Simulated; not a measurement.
# Two runs on V

System: V (Im-3m, 1 atom in the cell).
Method of run 1: DFT, r2SCAN, PAW, plane waves, scalar-relativistic, spin-polarised.

The structure derives from an entry of the Crystallography Open Database. Text and figures count atoms from 1; the logs count them from 0 in places.

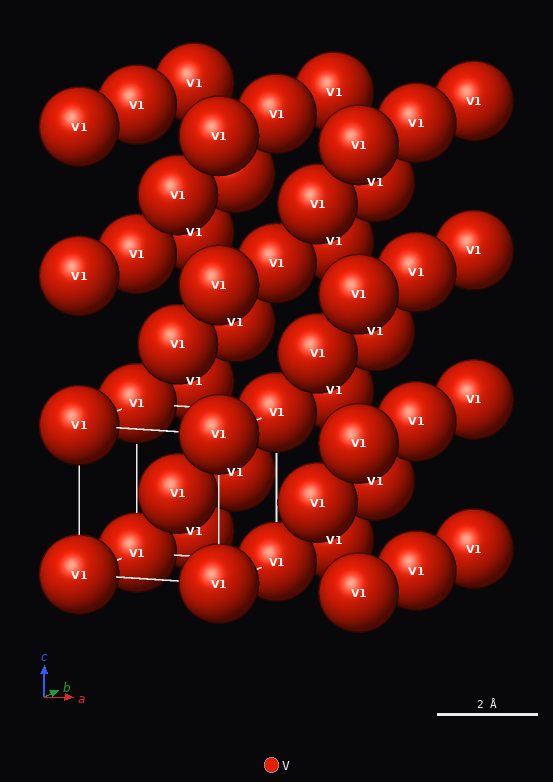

Figure 1. The structure as given in the input (spheres-only view of the cell 2 times as large as that of the calculation, set on its symmetry axes, repeated 2 × 2 × 3, seen slightly off an axis; atoms are numbered from 1 in the order of the input).

Input file, run 1:
```yaml
crystal:
  lattice:
    - [-1.512, 1.512, 1.512]
    - [1.512, -1.512, 1.512]
    - [1.512, 1.512, -1.512]
  atoms:
    - { symbol: V, position: [0.0, 0.0, 0.0], spin: 0.3 }
magnetization:
  spin_polarized: true
  initial_magnetization: 0.3
  spin_locking: { lock_magnetization: hard }
hamiltonian:
  xc: r2scan
  pseudopotentials: { kind: paw }
basis:
  ecutwfc: 500
kpoints:
  mp_grid: { grid: [13, 13, 13] }
scf:
  occupations: { method: fermi_dirac, width: 0.1 }
  lower_state_search: "off"
  max_iter: 150
output:
  forces: true
  stress: true
```

Launched with:
```bash
dft run input.yaml --threads 2 --pin off --max-ram 5120MiB --backend cpu --events-out ev --progress --plain --runs-dir out
```

Hardware: 2 threads of Intel Xeon @ 2.50GHz (Skylake/Cascade Lake), 16 GiB of memory available, shared host.

Output, shortened to warnings, some set-up lines, iterations and results (run 1):
```
Warning: This run holds its total moment fixed (magnetization.spin_locking.lock_magnetization: hard) and mixes its density by anderson or broyden (scf.mixing.algorithm, typed or taken by auto). Slabs with a fixed moment have converged under broyden above another state at the same moment, at the default mixing steps and at smaller ones, and under scf.lower_state_search: standard, light or off a …
Warning: output.stress: scf.convergence.dr2_threshold = 1e-7 eV (the SCF's general default) is looser than the 1e-10 eV advised for a printed stress (1e-10 eV for each atom of the cell: 1). What an SCF threshold leaves in a stress goes as its square root, and in the free energy as the threshold itself, and one threshold admits the most on a small cell: of the crystals measured, under no hybrid …
Basis set: ecut = 500 eV, 369 PW (Γ), exchange–correlation on 80×80×80 points (64 copies of the dense FFT grid, shifted against one another)
Symmetry: 48 space group operations
k-points: 84 of 2197
Initial density: superposition of atomic densities (chi_scale 0.1, normalization cell)
[...]
SCF iter   1: F=—  HF=-2917.363603 eV  |F-HF|=—  |Δ(HF+E_count)|=         —  Δρ=5.73e-2 (↑5.73e-2 ↓4.30e-2)  dr2=1.25e0  dr2_τ=5.41e-3  dr2_m=7.76e-3  M=0.300 μB ∫|m|=0.300 …
SCF iter   2: F=—  HF=-2917.067916 eV  |F-HF|=—  |Δ(HF+E_count)|=   2.96e-1  Δρ=1.18e-2 (↑1.08e-2 ↓1.18e-2)  dr2=4.97e-2  dr2_τ=2.04e-3  dr2_m=3.17e-4  M=0.300 μB ∫|m|=0.300 …
SCF iter   3: F=—  HF=-2917.069506 eV  |F-HF|=—  |Δ(HF+E_count)|=   1.59e-3  Δρ=6.71e-3 (↑6.71e-3 ↓6.49e-3)  dr2=6.57e-3  dr2_τ=3.44e-4  dr2_m=1.00e-5  M=0.300 μB ∫|m|=0.300 …
SCF iter   4: F=—  HF=-2917.075495 eV  |F-HF|=—  |Δ(HF+E_count)|=   5.99e-3  Δρ=4.01e-3 (↑4.01e-3 ↓3.89e-3)  dr2=2.20e-3  dr2_τ=1.05e-4  dr2_m=2.56e-6  M=0.300 μB ∫|m|=0.300 …
SCF iter   5: F=—  HF=-2917.079546 eV  |F-HF|=—  |Δ(HF+E_count)|=   4.05e-3  Δρ=6.58e-4 (↑6.58e-4 ↓6.43e-4)  dr2=7.98e-5  dr2_τ=2.03e-6  dr2_m=2.46e-7  M=0.300 μB ∫|m|=0.301 …
SCF iter   6: F=—  HF=-2917.079601 eV  |F-HF|=—  |Δ(HF+E_count)|=   5.46e-5  Δρ=3.81e-4 (↑3.81e-4 ↓3.53e-4)  dr2=2.18e-5  dr2_τ=7.61e-7  dr2_m=7.32e-8  M=0.300 μB ∫|m|=0.301 …
SCF iter   7: F=—  HF=-2917.079617 eV  |F-HF|=—  |Δ(HF+E_count)|=   1.61e-5  Δρ=4.13e-5 (↑3.13e-5 ↓4.13e-5)  dr2=2.09e-7  dr2_τ=6.81e-9  dr2_m=7.38e-8  M=0.300 μB ∫|m|=0.301 …
SCF iter   8: F=—  HF=-2917.079617 eV  |F-HF|=—  |Δ(HF+E_count)|=   7.09e-7  Δρ=1.73e-5 (↑1.26e-5 ↓1.73e-5)  dr2=7.16e-8  dr2_τ=2.32e-9  dr2_m=3.24e-9  M=0.300 μB ∫|m|=0.301 …
SCF iter   9: F=—  HF=-2917.079618 eV  |F-HF|=—  |Δ(HF+E_count)|=   2.75e-7  Δρ=1.09e-5 (↑9.82e-6 ↓1.09e-5)  dr2=3.98e-8  dr2_τ=9.41e-10  dr2_m=1.94e-10  M=0.300 μB …
SCF iter  10: F=-2917.079618 eV  HF=-2917.079618 eV  |F-HF|=1.68e-8  |Δ(HF+E_count)|=   1.65e-7  Δρ=3.04e-6 (↑3.04e-6 ↓2.51e-6)  dr2=2.66e-9  dr2_τ=7.14e-11  dr2_m=3.28e-11  …
SCF 1 converged in 10 iterations: F = -2917.079618 eV  dr2 = 2.66e-9
this state was not tested for a lower state beside it, because the mixer in use, unlike msr1, does not test its closes by its own steps (another_mixer; see scf.mixing.algorithm and scf.lower_state_search)
SCF converged after 10 iterations
Magnetization: 0.3000 μB (6.6500 up, 6.3500 down)
Absolute magnetization: 0.3006 μB (∫|ρ↑−ρ↓|, with the PAW one-centre terms)
Spin contamination: 0.0039 ħ² per cell (⟨S²⟩ above its minimum at these occupations)
Per-site moments (μB) at R_I (Å): [(0.24535095316600133, 1.080280088680709)]
Free energy (F): -2917.079618 eV
Harris-Foulkes:  -2917.079618 eV  (|F-HF|=1.68e-8)
Internal energy: -2917.026160 eV  (E = F + TS)
E sigma→0 (E₀):  -2917.052889 eV
Entropy (-TS):   -0.053458 eV (-53.458 meV/atom)
Fermi energy:    15.994811 (↑ 16.003171, ↓ 15.986452) eV
--- Per-component energies (eV) ---
  E_band       = -166.495043
  E_kinetic    = 335.556545
  E_local      = -909.061064  (includes V_loc(G=0)·N_el)
  E_nonlocal   = -45.919922
  E_hartree    = 414.394091
  E_xc         = -126.442980
  E_vxc        = -184.066642  (∫ρ·V_xc dr)
  E_paw        = -1120.965064  (= ΣΔE_a)
  E_vpaw       = -204.122769  (= ΣTr[D̂ρ^β])
  E_aug_tail   = 0.000184  (compensation charges beyond the density's cutoff)
  E_vtau       = 12.328373  (kinetic-family band-sum trace: ∫τ·v_τ [+ j·A + Jᵃ·Aᵃ] dr)
  E_ewald      = -1464.322170
  E_core_change = -0.265781  (= ΣΔE_core)
  E_smearing   = -0.053458  (= −TS)
  E_closure    = 0.000000  (closes the sum)
  Σ components = -2917.079618   (vs F -2917.079618, Δ=0.00e0)
--- Forces (eV/Å), atoms counted from 1 ---
  atom   1  V     -0.00000000     0.00000000     0.00000000
  max |Σ_I F_I| component: 1.25e-31 eV/Å
--- Stress (GPa, compression-positive) ---
       -6.697085      -0.000000       0.000000
        0.000000      -6.697085      -0.000000
       -0.000000      -0.000000      -6.697085
  P = ⅓ Tr σ = -6.6971 GPa (-66.971 kbar)
```

For run 2 the input was changed thus:
```diff
-    - { symbol: V, position: [0.0, 0.0, 0.0], spin: 0.3 }
+    - { symbol: V, position: [0.0, 0.0, 0.0] }
-  initial_magnetization: 0.3
+  initial_magnetization: 0.0
```

How does run 2 compare with run 1?

The total moment is fixed by the input in run 1 and run 2, so the state need not be the lowest. With the same functional and potentials, run 2 lies 0.9 meV per atom lower. The net moment of the cell goes from 0.30 to 0.00 μB. The pressure goes from −6.70 to −7.09 GPa. The SCF takes 7 iterations against 10.

Output, shortened to warnings, some set-up lines, iterations and results (run 2):
```
Warning: output.stress: scf.convergence.dr2_threshold = 1e-7 eV (the SCF's general default) is looser than the 1e-10 eV advised for a printed stress (1e-10 eV for each atom of the cell: 1). What an SCF threshold leaves in a stress goes as its square root, and in the free energy as the threshold itself, and one threshold admits the most on a small cell: of the crystals measured, under no hybrid …
Basis set: ecut = 500 eV, 369 PW (Γ), exchange–correlation on 80×80×80 points (64 copies of the dense FFT grid, shifted against one another)
Symmetry: 48 space group operations
k-points: 84 of 2197
Initial density: superposition of atomic densities (chi_scale 0.1, normalization cell)
[...]
SCF iter   1: F=—  HF=-2917.380675 eV  |F-HF|=—  |Δ(HF+E_count)|=         —  Δρ=5.04e-2 (↑5.04e-2 ↓5.04e-2)  dr2=1.27e0  dr2_τ=5.06e-3  dr2_m=0.00e0  M=0.000 μB ∫|m|=0.000 μB …
SCF iter   2: F=—  HF=-2917.069633 eV  |F-HF|=—  |Δ(HF+E_count)|=   3.11e-1  Δρ=1.12e-2 (↑1.12e-2 ↓1.12e-2)  dr2=5.06e-2  dr2_τ=2.04e-3  dr2_m=0.00e0  M=0.000 μB ∫|m|=0.000 …
SCF iter   3: F=—  HF=-2917.071800 eV  |F-HF|=—  |Δ(HF+E_count)|=   2.17e-3  Δρ=6.36e-3 (↑6.36e-3 ↓6.36e-3)  dr2=6.03e-3  dr2_τ=3.23e-4  dr2_m=0.00e0  M=0.000 μB ∫|m|=0.000 …
SCF iter   4: F=—  HF=-2917.080313 eV  |F-HF|=—  |Δ(HF+E_count)|=   8.51e-3  Δρ=9.37e-4 (↑9.37e-4 ↓9.37e-4)  dr2=1.70e-4  dr2_τ=3.64e-6  dr2_m=0.00e0  M=0.000 μB ∫|m|=0.000 …
SCF iter   5: F=—  HF=-2917.080483 eV  |F-HF|=—  |Δ(HF+E_count)|=   1.70e-4  Δρ=1.24e-4 (↑1.24e-4 ↓1.24e-4)  dr2=5.24e-6  dr2_τ=1.07e-7  dr2_m=0.00e0  M=0.000 μB ∫|m|=0.000 …
SCF iter   6: F=—  HF=-2917.080476 eV  |F-HF|=—  |Δ(HF+E_count)|=   7.55e-6  Δρ=2.57e-5 (↑2.57e-5 ↓2.57e-5)  dr2=2.84e-7  dr2_τ=3.58e-9  dr2_m=0.00e0  M=0.000 μB ∫|m|=0.000 …
SCF iter   7: F=-2917.080476 eV  HF=-2917.080476 eV  |F-HF|=2.74e-9  |Δ(HF+E_count)|=   2.29e-8  Δρ=3.26e-6 (↑3.26e-6 ↓3.26e-6)  dr2=2.43e-9  dr2_τ=3.72e-11  dr2_m=0.00e0  …
SCF 1 converged in 7 iterations: F = -2917.080476 eV  dr2 = 2.43e-9
SCF converged after 7 iterations
Stability checked in part: among states of this total moment the steps that led to this state did not find it unstable. No probe was made; neither looks for a lower state of another moment (fixed_total_moment; see scf.lower_state_search)
Magnetization: 0.0000 μB (6.5000 up, 6.5000 down)
Absolute magnetization: 0.0000 μB (∫|ρ↑−ρ↓|)
Spin contamination: 0.0000 ħ² per cell (⟨S²⟩ above its minimum at these occupations)
Per-site moments (μB) at R_I (Å): [(0.0, 1.080280088680709)]
Free energy (F): -2917.080476 eV
Harris-Foulkes:  -2917.080476 eV  (|F-HF|=2.74e-9)
Internal energy: -2917.023878 eV  (E = F + TS)
E sigma→0 (E₀):  -2917.052177 eV
Entropy (-TS):   -0.056598 eV (-56.598 meV/atom)
Fermi energy:    15.973394 (↑ 15.973394, ↓ 15.973394) eV
--- Per-component energies (eV) ---
  E_band       = -166.567773
  E_kinetic    = 335.525336
  E_local      = -908.943243  (includes V_loc(G=0)·N_el)
  E_nonlocal   = -45.961772
  E_hartree    = 414.301913
  E_xc         = -126.432834
  E_vxc        = -184.056746  (∫ρ·V_xc dr)
  E_paw        = -1120.925510  (= ΣΔE_a)
  E_vpaw       = -204.064346  (= ΣTr[D̂ρ^β])
  E_aug_tail   = 0.000184  (compensation charges beyond the density's cutoff)
  E_vtau       = 12.329987  (kinetic-family band-sum trace: ∫τ·v_τ [+ j·A + Jᵃ·Aᵃ] dr)
  E_ewald      = -1464.322170
  E_core_change = -0.265781  (= ΣΔE_core)
  E_smearing   = -0.056598  (= −TS)
  E_closure    = 0.000000  (closes the sum)
  Σ components = -2917.080476   (vs F -2917.080476, Δ=0.00e0)
--- Forces (eV/Å), atoms counted from 1 ---
  atom   1  V     -0.00000000     0.00000000    -0.00000000
  max |Σ_I F_I| component: 1.34e-31 eV/Å
--- Stress (GPa, compression-positive) ---
       -7.085269      -0.000000       0.000000
        0.000000      -7.085269       0.000000
       -0.000000      -0.000000      -7.085269
  P = ⅓ Tr σ = -7.0853 GPa (-70.853 kbar)
```

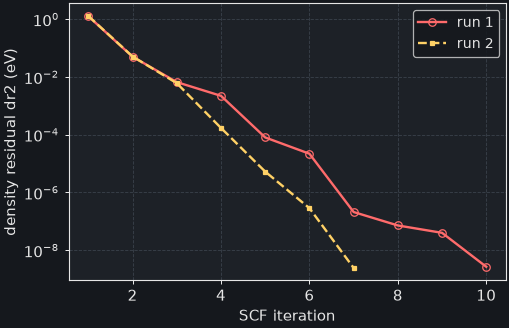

Figure 2. Convergence of the two runs: density residual dr2 against the SCF iteration. Run 1 takes 10 iterations in all, and run 2 takes 7.

The two runs side by side:

| quantity | run 1 | run 2 |
| --- | --- | --- |
| outcome | converged | converged |
| free energy per atom (eV) | −2917.0796 | −2917.0805 |
| energy per atom, smearing taken to zero (eV) | −2917.0529 | −2917.0522 |
| net moment of the cell (μB) | 0.30 | 0.00 |
| absolute moment of the cell (μB) | 0.30 | 0.00 |
| pressure (GPa) | −6.70 | −7.09 |
| largest force (eV/Å) | 0.000 | 0.000 |
| SCF iterations | 10 | 7 |
| irreducible k-points | 84 | 84 |
| plane waves at Γ | 369 | 369 |
| wall time (shared host) | 2.4 s | 1.3 s |

For run 1: Warnings: the fixed-moment state was not checked against others; no lower state was ruled out; the SCF threshold is looser than advised for the printed stress. The cell is under a tension of 6.7 GPa at this level, so it is not at its volume of zero pressure. For run 2: Warnings: the SCF threshold is looser than advised for the printed stress. The cell is under a tension of 7.1 GPa at this level, so it is not at its volume of zero pressure.
